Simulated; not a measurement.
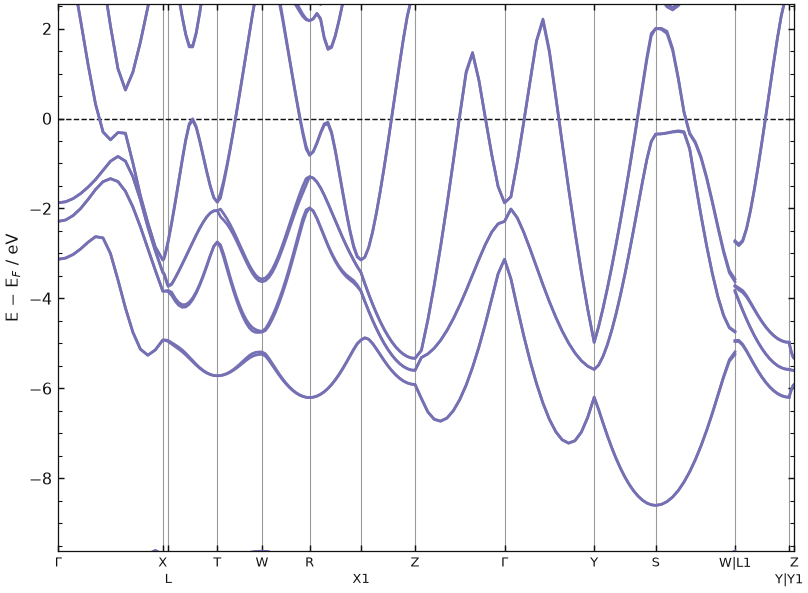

Band structure. Energies are counted from the Fermi level.

The input:

```yaml
crystal:
  lattice:
    - [-2.47805, 2.631704, 1.484833]
    - [2.47805, -2.631704, 1.484833]
    - [2.47805, 2.631704, -1.484833]
  atoms:
    - { symbol: As, position: [0.952416, 0.952416, 0.0] }
    - { symbol: Ga, position: [0.602063, 0.102063, 0.5] }
hamiltonian:
  xc: lda
  pseudopotentials: { kind: paw_fr }
magnetization:
  noncollinear: true
  spin_orbit: true
kpoints:
  mp_grid: { grid: [7, 7, 7] }
  band_path:
    path:
      - [[0.0, 0.0, 0.0], [0.3295831545, 0.3295831545, -0.3295831545], [0.3012425056, 0.3579238034, -0.3012425056], [0.0, 0.5, 0.0], [0.25, 0.25, 0.25], [0.5, 0.0, 0.0], [0.6704168455, -0.3295831545, 0.3295831545], [0.5, -0.5, 0.5], [0.0, 0.0, 0.0], [-0.4716593511, 0.4716593511, 0.4716593511], [0.0, 0.0, 0.5], [0.25, 0.25, 0.25]]
      - [[-0.3012425056, 0.6420761966, 0.3012425056], [-0.4716593511, 0.4716593511, 0.4716593511]]
      - [[0.4716593511, -0.4716593511, 0.5283406489], [0.5, -0.5, 0.5]]
    npoints: 14
scf:
  occupations: { method: fermi_dirac, width: 0.05 }
  n_extra_bands: 6
output:
  forces: true
  stress: true
  eigenvalues: true
  fatbands: false
```

System: GaAs, space group Imm2, 2 atoms in the primitive cell.

Level of theory: LDA, built-in PAW, spin-orbit coupling, no magnetisation, 7×7×7 k mesh, 420 eV cutoff, Fermi-Dirac smearing of 0.05 eV.

Metal, semiconductor or insulator?

Answer. A metal: bands cross the Fermi level along this path.

The PAW data sets were made with another functional. The k mesh is thin for a metal, so its Fermi level is uncertain. The cell is at −6 GPa in this functional. The usual form of GaAs is zincblende. Bands are joined in order of energy, so crossings between the computed points show as kinks or gaps. In reduced coordinates of the cell that was run, X is (0.33, 0.33, −0.33), L is (0.301, 0.358, −0.301), T is (0, 0.5, 0), W is (0.25, 0.25, 0.25), R is (0.5, 0, 0), X1 is (0.67, −0.33, 0.33), Z is (0.5, −0.5, 0.5), Y is (−0.472, 0.472, 0.472), S is (0, 0, 0.5), L1 is (−0.301, 0.642, 0.301) and Y1 is (0.472, −0.472, 0.528).

Timing: the LDA band structure with spin-orbit coupling behind this (2 atoms in its input) took 26 s of wall time on 2 threads of Arm Neoverse V1, with a peak memory of 0.53 GiB. The command was `dft run input.yaml --threads 2 --pin off --max-ram 5632MiB --backend cpu --events-out ev --progress --plain --runs-dir out`. The host was shared, so the time is rough. The program was a development build.
